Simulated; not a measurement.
Run report: PtSe$_{2}$, single-point calculation (part 2 of 2)

The same run, continued: PtSe$_{2}$ (slab, 15 atoms in the cell); DFT PBEsol, scalar-relativistic, plane waves, PAW, no spin polarisation; cutoff 420 eV, 10×6×1 k-mesh, Gaussian smearing of 0.1 eV. The structure derives from an entry of the Crystallography Open Database. It belongs to a series of runs on one base structure; here: (0 1 1) slab cut from the bulk.

Geometry of the input (Å; fractional positions):
```
3.7607  0.0000  0.0000
-1.8804  5.8531  0.0000
0.0000  0.0000  26.2177
Se 0.9868  0.9736  0.2861
Pt 0.3452  0.6904  0.2936
Se 0.7036  0.4072  0.3011
Se 0.3320  0.6639  0.3893
Pt 0.6904  0.3808  0.3968
Se 0.0488  0.0976  0.4043
Se 0.6772  0.3543  0.4925
Pt 0.0356  0.0711  0.5000
Se 0.3940  0.7880  0.5075
Se 0.0223  0.0447  0.5957
Pt 0.3808  0.7615  0.6032
Se 0.7392  0.4783  0.6107
Se 0.3675  0.7351  0.6989
Pt 0.7260  0.4519  0.7064
Se 0.0844  0.1687  0.7139
```

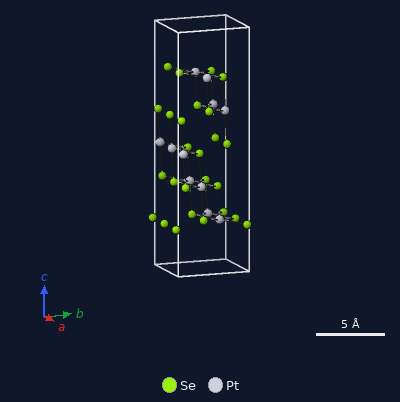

Fig. 1: The structure (ball-and-stick view of the 2 × 1 repeat of the cell, with the vacuum cut short, seen slightly off an axis). An atom can appear more than once, as a periodic image.

The program's output, continued
```
SCF iter   1: F=—  HF=-116164.949678 eV  |F-HF|=—  |Δ(HF+E_count)|=         —  Δρ=3.62e-3  dr2=1.62e-1  ethr=1.77e-3  p=0.000 e·Å  D=1.55e-12 V/Å  ΔV_dip=-0.00 eV  dr2_dipole=2.24e-6  V_vac-E_F(+/−)=5.28/5.28 eV  ⟨swp⟩=7.1  Hψ=18413  notcnv=0  defer=224
efield: sawtooth ramp at fractional position 0.9800 (placed from the atoms, in the widest stretch of the axis that holds none; the zero of the levels goes with the place), width 0.0400; the density the first Hamiltonian is built on has a dipole p = 0.000 e·Å; the dipole correction subtracts the counter field D = 1.55e-12 V/Å, which shifts the + side's vacuum level by -0.00 eV against the − side's; the planar-averaged density in the ramp window peaks in size at 2.2e-5 e/Å³
preconditioner: auto → LDOS  [metal: Δε(μ)=0.029 eV  Ē_g=9.536 eV  σ=0.100 eV  W_gap=0.16  n_scr=142 (ndim 8)  ℏωp=16.2 eV  f_vac=0.460  D(μ)=8.49/eV (n_scr^D=34)  β→1.0]
SCF iter   2: F=—  HF=-116164.934568 eV  |F-HF|=—  |Δ(HF+E_count)|=   1.51e-2  Δρ=1.92e-3  dr2=2.59e-2  ethr=6.48e-5  p=0.000 e·Å  D=1.01e-5 V/Å  ΔV_dip=-0.00 eV  dr2_dipole=1.04e-6  V_vac-E_F(+/−)=5.33/5.33 eV  ⟨swp⟩=3.0  Hψ=11303  notcnv=0  defer=482
SCF iter   3: F=—  HF=-116164.926400 eV  |F-HF|=—  |Δ(HF+E_count)|=   8.17e-3  Δρ=6.31e-4  dr2=7.71e-3  ethr=1.04e-5  p=0.000 e·Å  D=4.31e-6 V/Å  ΔV_dip=-0.00 eV  dr2_dipole=3.40e-7  V_vac-E_F(+/−)=5.32/5.32 eV  ⟨swp⟩=2.0  Hψ=8404  notcnv=0  defer=482
SCF iter   4: F=—  HF=-116164.925241 eV  |F-HF|=—  |Δ(HF+E_count)|=   1.16e-3  Δρ=2.67e-4  dr2=1.46e-3  ethr=3.08e-6  p=0.000 e·Å  D=2.76e-6 V/Å  ΔV_dip=-0.00 eV  dr2_dipole=1.91e-8  V_vac-E_F(+/−)=5.32/5.32 eV  ⟨swp⟩=2.0  Hψ=5764  notcnv=0  defer=482
SCF iter   5: F=—  HF=-116164.925093 eV  |F-HF|=—  |Δ(HF+E_count)|=   1.47e-4  Δρ=9.18e-5  dr2=1.49e-4  ethr=5.82e-7  p=0.000 e·Å  D=1.06e-6 V/Å  ΔV_dip=-0.00 eV  dr2_dipole=2.26e-9  V_vac-E_F(+/−)=5.32/5.32 eV  ⟨swp⟩=2.2  Hψ=6102  notcnv=0  defer=482
SCF iter   6: F=—  HF=-116164.925077 eV  |F-HF|=—  |Δ(HF+E_count)|=   1.65e-5  Δρ=3.55e-5  dr2=1.96e-5  ethr=5.97e-8  p=0.000 e·Å  D=5.56e-7 V/Å  ΔV_dip=-0.00 eV  dr2_dipole=2.06e-10  V_vac-E_F(+/−)=5.32/5.32 eV  ⟨swp⟩=2.0  Hψ=5958  notcnv=0  defer=482
SCF iter   7: F=—  HF=-116164.924997 eV  |F-HF|=—  |Δ(HF+E_count)|=   7.96e-5  Δρ=1.45e-5  dr2=2.97e-6  ethr=7.82e-9  p=0.000 e·Å  D=1.19e-7 V/Å  ΔV_dip=-0.00 eV  dr2_dipole=6.09e-13  V_vac-E_F(+/−)=5.32/5.32 eV  ⟨swp⟩=2.0  Hψ=5864  notcnv=0  defer=482
SCF iter   8: F=—  HF=-116164.924997 eV  |F-HF|=—  |Δ(HF+E_count)|=   1.47e-7  Δρ=6.14e-6  dr2=4.81e-7  ethr=1.19e-9  p=0.000 e·Å  D=9.40e-8 V/Å  ΔV_dip=-0.00 eV  dr2_dipole=4.61e-14  V_vac-E_F(+/−)=5.32/5.32 eV  ⟨swp⟩=2.0  Hψ=5912  notcnv=0  defer=482
SCF iter   9: F=-116164.924998 eV  HF=-116164.924998 eV  |F-HF|=1.21e-7  |Δ(HF+E_count)|=   3.73e-7  Δρ=2.34e-6  dr2=6.47e-8  ethr=4.00e-11  p=-0.000 e·Å  D=-1.77e-8 V/Å  ΔV_dip=0.00 eV  dr2_dipole=2.13e-13  V_vac-E_F(+/−)=5.32/5.32 eV  ⟨swp⟩=20.9  Hψ=40256  notcnv=0
SCF 1 converged in 9 iterations: F = -116164.924998 eV  dr2 = 6.47e-8
  greatest PAW one-centre occupation: 1.000 electrons in one spin orbital (limit 2), on the Pt atom at site 4 (counted from 0), in its partial waves of l = 0
WARN: The output density's exchange-correlation potential varies sharply where the density is thin. Do not read a vacuum level from v_tot or v_xc, or from such a field of the output density. On a cell that repeats whose density bears no net charge and no dipole along the vacuum's axis use v_es (v_loc + v_h of the components); under efield.dipole_correction with no amplitude use v_es + v_field, which holds any external_charges[].barrier, or the levels of the report's work_function block, which leave it out; under a non-zero efield.amplitude the vacuum is tilted and has no level; on a cell that repeats and bears such a dipole with no correction it is tilted too, and efield.dipole_correction with no amplitude gives each side of its ramp a level where efield: is served; in a cell that repeats whose density bears a net charge (total_charge, or a fill off its count) it is curved and has none; of a slab under crystal.periodic whose density bears no net charge use v_es, which has a level on each side, short of where the two are joined; of another it falls or rises all the way out and has none; of a slab beside external_charges read slab_vacuum_level instead, which it has where they leave it neutral. The grid or the basis barely resolves most such structure, and the values can differ between equally converged runs; as a rule a tighter scf.convergence.dr2_threshold does not remove it. Where the density itself ripples (under the LDA too) a higher basis.ecutwfc lessens it. The files hold the spikes' plane waves up to the density's cutoff. Files: v_tot_of_output_density and the like, and their columns of v_z.tsv (output.write_potential); v_xc_of_output_density and the like, and their columns of v_comp_z.tsv (output.write_potential_components). Measured: with its Gaussian average of σ = 0.25 Å subtracted twice, the exchange-correlation potential is over 0.1 eV at 1 of the grid points where the equally averaged density (valence and model cores) is under 1e-3 e/Å³, and 0.102 eV at the most among them, at an averaged density of 5.6e-9 e/Å³. The input density's (outcome.potential() and, of a run that writes arrays, v_tot and v_xc) is over 0.1 eV, so measured, at 783 points of its own thin density, 0.159 eV at the most. See output.write_potential in the manual, Limitations
SCF converged after 9 iterations
Free energy (F): -116164.924998 eV
Harris-Foulkes:  -116164.924998 eV  (|F-HF|=1.21e-7)
Internal energy: -116164.882448 eV  (E = F + TS)
E sigma→0 (E₀):  -116164.903723 eV
Entropy (-TS):   -0.042549 eV (-2.837 meV/atom)
Fermi energy:    4.233054 eV
Dipole field:    D = 0.000000 V/Å  (p = 0.000001 e·Å, saw-weighted, corrected)
Work function:   Φ+ = 5.3221 eV   Φ− = 5.3222 eV
Levels:          The Fermi level and band energies are counted from a zero that moves with the ramp; work functions are not
--- Per-component energies (eV) ---
  E_band       = -6962.427685
  E_kinetic    = 4364.159442
  E_local      = -303992.285105  (includes V_loc(G=0)·N_el)
  E_nonlocal   = -4899.904268
  E_hartree    = 149674.731853
  E_xc         = -2330.038376
  E_vxc        = -2486.566201  (∫ρ·V_xc dr)
  E_paw        = -65270.199250  (= ΣΔE_a)
  E_vpaw       = 702.743499  (= ΣTr[D̂ρ^β])
  E_aug_tail   = -0.005092  (compensation charges beyond the density's cutoff)
  E_efield     = 0.000000  (sawtooth field / dipole correction)
  E_vefield    = 0.000000  (∫n·V_field dr)
  E_ewald      = 106277.138938
  E_core_change = 11.519410  (= ΣΔE_core)
  E_smearing   = -0.042549  (= −TS)
  E_closure    = 0.000000  (closes the sum)
  Σ components = -116164.924998   (vs F -116164.924998, Δ=0.00e0)
--- Forces (eV/Å), atoms counted from 1 ---
  atom   1  Se    -0.00380369    -1.03515712    -0.18507344
  atom   2  Pt    -0.00061796     0.62786914     0.90528051
  atom   3  Se     0.00413203     0.25721133    -0.36346289
  atom   4  Se    -0.00233395    -0.14177331    -0.11218895
  atom   5  Pt     0.00434097     0.30242779    -0.07254329
  atom   6  Se    -0.00218455     0.03831500    -0.22853898
  atom   7  Se     0.00034309    -0.22470720     0.26173658
  atom   8  Pt    -0.00000000     0.00000073     0.00000051
  atom   9  Se    -0.00034306     0.22470703    -0.26173682
  atom  10  Se     0.00218451    -0.03831520     0.22853910
  atom  11  Pt    -0.00434106    -0.30242830     0.07254263
  atom  12  Se     0.00233395     0.14177331     0.11218916
  atom  13  Se    -0.00413206    -0.25721066     0.36346184
  atom  14  Pt     0.00061787    -0.62786833    -0.90527934
  atom  15  Se     0.00380360     1.03515637     0.18507333
  max |Σ_I F_I| component: 5.73e-7 eV/Å
--- Stress (GPa, compression-positive) ---
       -1.867479      -0.004472       0.001987
       -0.004472      -1.600154       0.337309
        0.001987       0.337308      -0.511751
  P = ⅓ Tr σ = -1.3265 GPa (-13.265 kbar)
--- Band table (eV; the first three rows and the last of 32) ---
  k-point 0: bands = ["-95.1190", "-95.1190", "-94.9811", "-94.3741", "-94.3741", "-49.3335", "-49.3334", "-49.3332", "-49.3332", "-49.2326", "-49.2326", "-49.2282", "-49.1911", "-49.0822", "-48.6390", "-48.6390", "-48.6138", "-48.6138", "-48.4261", "-48.4261", "-44.5515", "-44.5515", "-44.5332", "-44.5332", "-44.5269", "-44.5269", "-44.4759", "-44.4759", "-44.4735", "-44.4735", "-44.2875", "-44.2860", "-44.2854", "-44.2834", "-44.2810", "-44.2800", "-44.2754", "-44.2716", "-44.2716", "-44.2710", "-44.1998", "-44.1989", "-44.1988", "-44.1988", "-44.1958", "-44.1957", "-44.1923", "-44.1914", "-44.1904", "-44.1904", "-44.0234", "-44.0234", "-44.0114", "-44.0114", "-44.0069", "-44.0069", "-43.9796", "-43.9796", "-43.9771", "-43.9771", "-43.4149", "-43.4149", "-43.4126", "-43.4126", "-43.3736", "-43.3736", "-43.3645", "-43.3645", "-43.3564", "-43.3564", "-11.2448", "-10.8014", "-10.1964", "-9.6330", "-9.5326", "-9.1303", "-8.9418", "-8.5929", "-7.9780", "-7.9440", "-3.0975", "-2.6471", "-2.6424", "-2.1071", "-2.1060", "-1.9302", "-1.7814", "-1.7718", "-1.7608", "-1.6219", "-1.3573", "-1.2600", "-1.0880", "-1.0841", "-0.3489", "-0.1891", "-0.0844", "0.3790", "0.4360", "0.6066", "0.6127", "0.6435", "0.9748", "0.9758", "1.1671", "1.1691", "1.3001", "1.3583", "1.5600", "1.7149", "1.8053", "2.0542", "2.1293", "2.6994", "2.9439", "3.1457", "3.2560", "3.2894", "3.4621", "3.4685", "3.4976", "4.0831", "4.3464", "4.4541", "4.5399", "4.8481", "4.8848", "5.0847", "5.1402", "5.2953", "5.3066", "5.3948", "5.5461", "5.7520", "5.7990", "7.7691", "7.9679", "8.4428", "8.4717", "8.5718", "8.6985", "9.2842", "9.3066", "9.5089", "9.5169", "9.7734", "10.0179", "10.3343", "10.9290", "10.9556"]
  k-point 1: bands = ["-95.1190", "-95.1190", "-94.9811", "-94.3741", "-94.3741", "-49.3335", "-49.3334", "-49.3332", "-49.3332", "-49.2326", "-49.2326", "-49.2282", "-49.1911", "-49.0822", "-48.6390", "-48.6390", "-48.6138", "-48.6138", "-48.4261", "-48.4261", "-44.5515", "-44.5515", "-44.5332", "-44.5332", "-44.5269", "-44.5269", "-44.4759", "-44.4759", "-44.4735", "-44.4735", "-44.2874", "-44.2861", "-44.2852", "-44.2834", "-44.2811", "-44.2799", "-44.2752", "-44.2720", "-44.2713", "-44.2712", "-44.1998", "-44.1989", "-44.1988", "-44.1988", "-44.1958", "-44.1957", "-44.1923", "-44.1914", "-44.1904", "-44.1904", "-44.0234", "-44.0234", "-44.0114", "-44.0114", "-44.0069", "-44.0069", "-43.9796", "-43.9796", "-43.9771", "-43.9771", "-43.4149", "-43.4149", "-43.4126", "-43.4126", "-43.3736", "-43.3736", "-43.3645", "-43.3645", "-43.3564", "-43.3564", "-11.1557", "-10.7211", "-10.1313", "-9.5772", "-9.4825", "-9.3482", "-9.0477", "-8.6944", "-8.1026", "-8.0698", "-2.9453", "-2.4641", "-2.4059", "-2.0369", "-1.9051", "-1.8449", "-1.7594", "-1.7440", "-1.5665", "-1.5638", "-1.2537", "-1.2029", "-1.0449", "-1.0399", "-0.5090", "-0.1899", "0.0814", "0.3324", "0.3995", "0.5552", "0.6067", "0.6311", "0.9178", "0.9804", "1.0709", "1.2084", "1.2950", "1.3465", "1.5440", "1.6937", "1.8555", "1.9384", "2.0219", "2.4888", "2.7681", "2.8992", "2.9473", "3.0276", "3.2693", "3.2842", "3.3361", "3.4926", "3.7138", "4.3170", "4.4138", "4.5552", "4.9135", "5.1917", "5.4643", "5.5100", "5.6261", "5.7760", "5.7852", "6.1701", "6.2058", "8.0094", "8.3333", "8.5849", "8.6445", "8.7517", "8.9219", "9.4499", "9.5035", "9.5809", "9.8194", "9.9476", "10.2439", "10.3983", "10.9062", "11.0187"]
  k-point 2: bands = ["-95.1190", "-95.1190", "-94.9811", "-94.3741", "-94.3741", "-49.3335", "-49.3334", "-49.3332", "-49.3332", "-49.2326", "-49.2326", "-49.2282", "-49.1911", "-49.0822", "-48.6390", "-48.6390", "-48.6138", "-48.6138", "-48.4261", "-48.4261", "-44.5515", "-44.5515", "-44.5332", "-44.5332", "-44.5269", "-44.5269", "-44.4759", "-44.4759", "-44.4735", "-44.4735", "-44.2871", "-44.2863", "-44.2848", "-44.2836", "-44.2813", "-44.2798", "-44.2746", "-44.2723", "-44.2721", "-44.2709", "-44.1998", "-44.1989", "-44.1989", "-44.1988", "-44.1958", "-44.1957", "-44.1923", "-44.1914", "-44.1904", "-44.1904", "-44.0234", "-44.0234", "-44.0114", "-44.0114", "-44.0069", "-44.0069", "-43.9796", "-43.9796", "-43.9771", "-43.9771", "-43.4149", "-43.4149", "-43.4126", "-43.4126", "-43.3736", "-43.3736", "-43.3645", "-43.3645", "-43.3564", "-43.3564", "-10.8983", "-10.5075", "-10.0698", "-9.7546", "-9.4923", "-9.2756", "-9.2458", "-8.9576", "-8.3950", "-8.3649", "-2.6450", "-2.1573", "-2.0370", "-1.8524", "-1.8374", "-1.6621", "-1.5166", "-1.4309", "-1.2943", "-1.2776", "-0.9863", "-0.9463", "-0.9393", "-0.8544", "-0.4888", "-0.2032", "0.1673", "0.2183", "0.3003", "0.4875", "0.5238", "0.5932", "0.8067", "0.8198", "0.9631", "1.2796", "1.3169", "1.3250", "1.4978", "1.6888", "1.7268", "1.8550", "1.9294", "2.0176", "2.1951", "2.4045", "2.4783", "2.6366", "2.6846", "2.7417", "2.9399", "2.9451", "2.9947", "3.6230", "4.1292", "4.3963", "5.1465", "5.5585", "5.8748", "5.8992", "6.0745", "6.2234", "6.4315", "6.8679", "6.8899", "8.5573", "8.7353", "9.0206", "9.2030", "9.2666", "9.4044", "9.7613", "9.9876", "10.0619", "10.0980", "10.3697", "10.5992", "10.7221", "10.9783", "11.0688"]
  k-point 31: bands = ["-95.1189", "-95.1189", "-94.9810", "-94.3740", "-94.3740", "-49.3392", "-49.3391", "-49.3331", "-49.3330", "-49.2341", "-49.2323", "-49.2323", "-49.1909", "-49.0819", "-48.6449", "-48.6449", "-48.6135", "-48.6135", "-48.4258", "-48.4258", "-44.5513", "-44.5513", "-44.5333", "-44.5333", "-44.5269", "-44.5269", "-44.4764", "-44.4764", "-44.4731", "-44.4731", "-44.2871", "-44.2863", "-44.2850", "-44.2836", "-44.2807", "-44.2801", "-44.2744", "-44.2731", "-44.2713", "-44.2710", "-44.1995", "-44.1992", "-44.1992", "-44.1985", "-44.1959", "-44.1959", "-44.1920", "-44.1911", "-44.1904", "-44.1904", "-44.0232", "-44.0232", "-44.0115", "-44.0115", "-44.0070", "-44.0070", "-43.9800", "-43.9800", "-43.9767", "-43.9767", "-43.4153", "-43.4153", "-43.4121", "-43.4121", "-43.3736", "-43.3736", "-43.3646", "-43.3646", "-43.3561", "-43.3561", "-9.7459", "-9.6947", "-9.4907", "-9.3503", "-9.3222", "-9.2644", "-9.0467", "-9.0334", "-8.2096", "-8.1944", "-3.0172", "-2.7730", "-2.5406", "-2.3171", "-1.9980", "-1.7359", "-1.7323", "-1.3993", "-1.3376", "-1.3059", "-1.1316", "-0.9487", "-0.7213", "-0.7184", "-0.3120", "-0.3007", "-0.2659", "0.0576", "0.1521", "0.1878", "0.4164", "0.4312", "0.5596", "0.9241", "0.9420", "0.9841", "1.0277", "1.0513", "1.0744", "1.1508", "1.1890", "1.3884", "1.4773", "1.5725", "1.6545", "1.6817", "1.8140", "1.8269", "2.1088", "2.3595", "2.4946", "2.6538", "2.8249", "3.5773", "4.1204", "4.2476", "4.3996", "4.8419", "4.9664", "5.1441", "5.8677", "5.8888", "6.1628", "6.2823", "6.3818", "8.7789", "8.8363", "9.2014", "9.3404", "9.3461", "9.8287", "10.2289", "10.2897", "10.5460", "10.6435", "11.3922", "11.5226", "11.6705", "11.7133", "11.7876"]
```

Key numbers

- outcome: converged
- electrons treated: 250
- free energy: −116164.9250 eV
- work function, top face: 5.32 eV
- work function, bottom face: 5.32 eV
- Fermi energy: 4.233 eV
- gap on the k-point mesh: none (metallic)
- work function (upper face): 5.32 eV
- largest force (length of the vector): 1.102 eV/Å
- hardware: 2 threads of Intel Xeon (Granite Rapids), 32 GiB of memory available, shared host
- wall time: 1.7 min (CPU time 3.5 min)
- peak memory: 2.3 GiB

The program warns: the k-point mesh lowers the symmetry that the run can use; the exchange-correlation potential is rough where the density is thin. Spin–orbit coupling is left out, which matters for Pt.
